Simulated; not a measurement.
A series of calculations on B$_{2}$W

### Relaxation

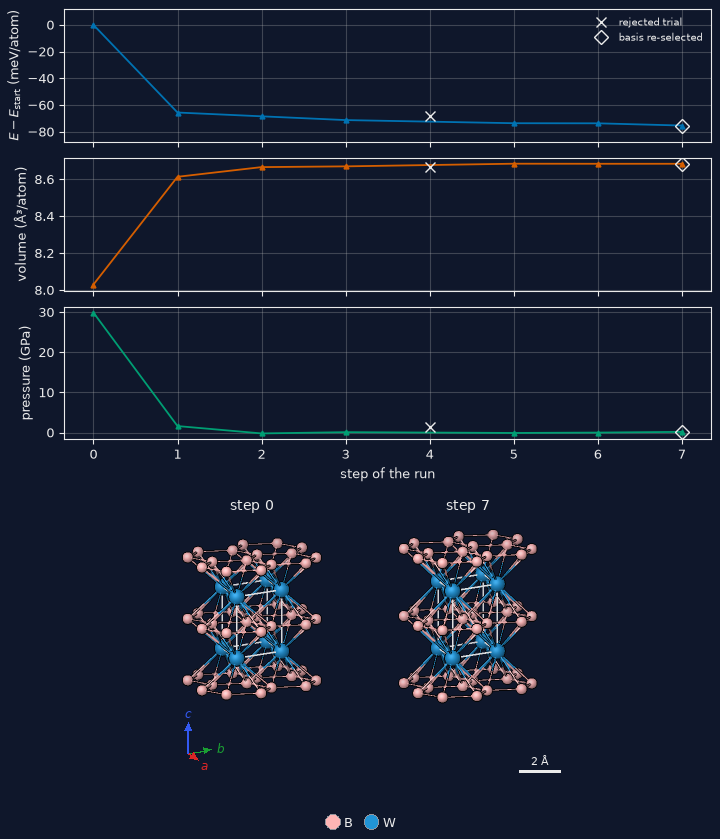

First and last geometry of a relaxation of a crystal of B2W (set up in P6/mmm) (coarse preliminary run), with the history of the run. The picture is a ball-and-stick view of the cell of the calculation, seen slightly off an axis.

Level of theory: DFT PBEsol, scalar-relativistic, plane waves, PAW.

Input
```yaml
crystal:
  lattice:
    - [3.02, 0.0, 0.0]
    - [-1.51, 2.6153967194, 0.0]
    - [0.0, 0.0, 3.05]
  atoms:
    - { symbol: B, position: [0.3333333333, 0.6666666667, 0.5] }
    - { symbol: B, position: [0.6666666667, 0.3333333333, 0.5] }
    - { symbol: W, position: [0.0, 0.0, 0.0] }
basis:
  ecutwfc: 420
kpoints:
  mp_grid: { grid: [6, 6, 6] }
hamiltonian:
  xc: pbesol
scf:
  occupations: { method: gaussian, width: 0.1 }
output:
  forces: true
  stress: true
  eigenvalues: true
relax:
  adjacent_minimum: "off"
  f_tol: 0.05
  max_steps: 80
  cell: { stress_tol: 0.5 }
```

Command:
```bash
dft run input.yaml --threads 1 --pin off --max-ram 2560MiB --backend cpu --events-out ev --progress --plain --runs-dir out
```

**Did the run converge, and what did it change?**

It converged. Over 5 accepted moves (7 points after the start) the energy falls by 75.3 meV per atom. All forces vanish by symmetry, so only the cell relaxes. The pressure goes from 29.88 to 0.18 GPa. The line search rejected the trial step at point 4 of the run, counted from 0. The SCF was repeated once at an unchanged geometry on a basis and grid sized afresh for the cell, which shifted the energy by 1.7 meV per atom at most. No atom moves by more than 0.005 Å relative to the cell. The drawn cell changes as follows: a = b 3.020 → 3.004 Å (−0.5 %), c 3.050 → 3.335 Å (+9.3 %); the volume changes by +8.1 %. Near-neighbour distances that change, for instance: W3–W3 3.050 → 3.335 Å, B1–W3 2.316 → 2.406 Å, W3–W3 (another image) 3.020 → 3.004 Å, B1–B2 1.744 → 1.734 Å. The space group stays P6/mmm (No. 191).

```
step  E − E(0), meV/atom  pressure, GPa  volume, Å³/atom                      note
   0                0.00          29.88            8.030                          
   1              -65.60           1.62            8.613                          
   2              -68.44          -0.21            8.666                          
   3              -71.26           0.10            8.670                          
   4              -68.53           1.40            8.667                  rejected
   5              -73.61          -0.09            8.684                          
   6              -73.68           0.00            8.684                          
   7              -75.34           0.18            8.684  same geometry, new basis
```

### Relaxation

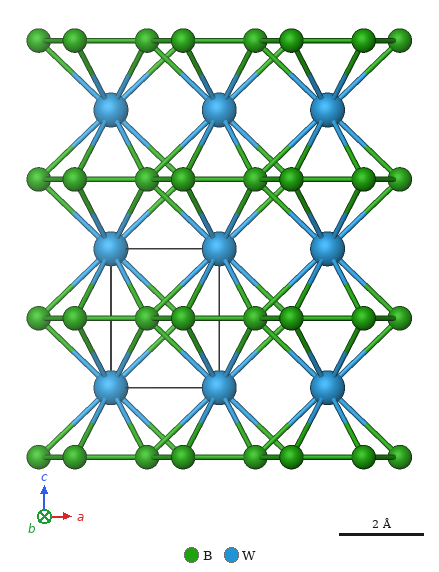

This is the input geometry for a relaxation of crystalline B2W (set up in P6/mmm). Style: ball-and-stick. Shown: the cell of the calculation, repeated 2 × 1 × 2 with one cell outlined, along the b axis.

Theory: DFT PBEsol, scalar-relativistic, plane waves, PAW.

Input file:
```yaml
crystal:
  lattice:
    - [3.0035005351, 0.0, 0.0]
    - [-1.5017502675, 2.6011077637, 0.0]
    - [0.0, 0.0, 3.3346183679]
  atoms:
    - { symbol: B, position: [0.3333333333, 0.6666666667, 0.5] }
    - { symbol: B, position: [0.6666666667, 0.3333333333, 0.5] }
    - { symbol: W, position: [0.0, 0.0, 0.0] }
basis:
  ecutwfc: 420
kpoints:
  mp_grid: { grid: [18, 18, 12] }
hamiltonian:
  xc: pbesol
scf:
  occupations: { method: gaussian, width: 0.1 }
output:
  forces: true
  stress: true
  eigenvalues: true
relax:
  adjacent_minimum: "off"
  f_tol: 0.005
  max_steps: 80
  cell: { stress_tol: 0.05 }
```

Command:
```bash
dft run input.yaml --threads 1 --pin off --max-ram 2560MiB --backend cpu --events-out ev --progress --plain --runs-dir out
```

Question: Predict the outcome.

Answer: The atoms keep their places relative to the cell (all moves are under 0.005 Å). The volume changes by −0.1 %, with a = b 3.004 → 3.010 Å (+0.2 %), c 3.335 → 3.317 Å (−0.5 %). Near-neighbour distances that change, for instance: W3–W3 3.004 → 3.010 Å. The space group stays P6/mmm (No. 191). Over 3 accepted moves (4 points after the start) the energy falls by 0.2 meV per atom. All forces vanish by symmetry, so only the cell relaxes. Pressure: −0.17 GPa at the start and 0.01 GPa at the end. At 1 point the geometry stayed and the basis and grid were re-selected for the new cell (energy shift of less than 0.05 meV per atom at most each time). The run took 32 s on 1 thread of Arm Neoverse V1, with other jobs on the host, peak memory 0.38 GiB.

### A change

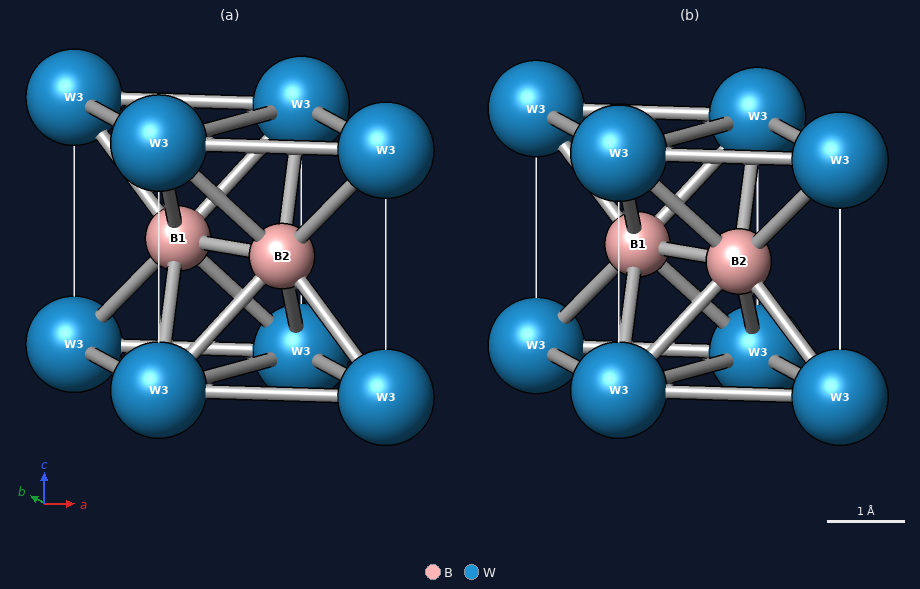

Left: a crystal of B2W (set up in P6/mmm). Right: the same structure after one change, at the same scale. A ball-and-stick model of the cell of the calculation, seen slightly off an axis.

All numbers below come from an electronic-structure code, DFT PBEsol, scalar-relativistic, plane waves, PAW. Set-up: plane-wave cutoff 420 eV; k-point mesh 18 × 18 × 12; occupations gaussian; smearing width 0.1 eV; no spin polarisation.

### What distinguishes the right structure from the left one?

The volume is changed by −9.0 %. The cell's shape and the atoms are relaxed at that volume.

### What does the change do?

It costs 86.8 meV per atom. The pressure goes from 0.0 to 38.6 GPa. The volume changes by −9.0 %, with a = b 3.010 → 2.932 Å (−2.6 %), c 3.317 → 3.181 Å (−4.1 %). No atom moves by more than 0.005 Å relative to the cell. Some distances before and after: B–W 2.402 → 2.323 Å, W–W 3.010 → 2.932 Å, B–B 1.738 → 1.693 Å. The space group stays P6/mmm (No. 191).
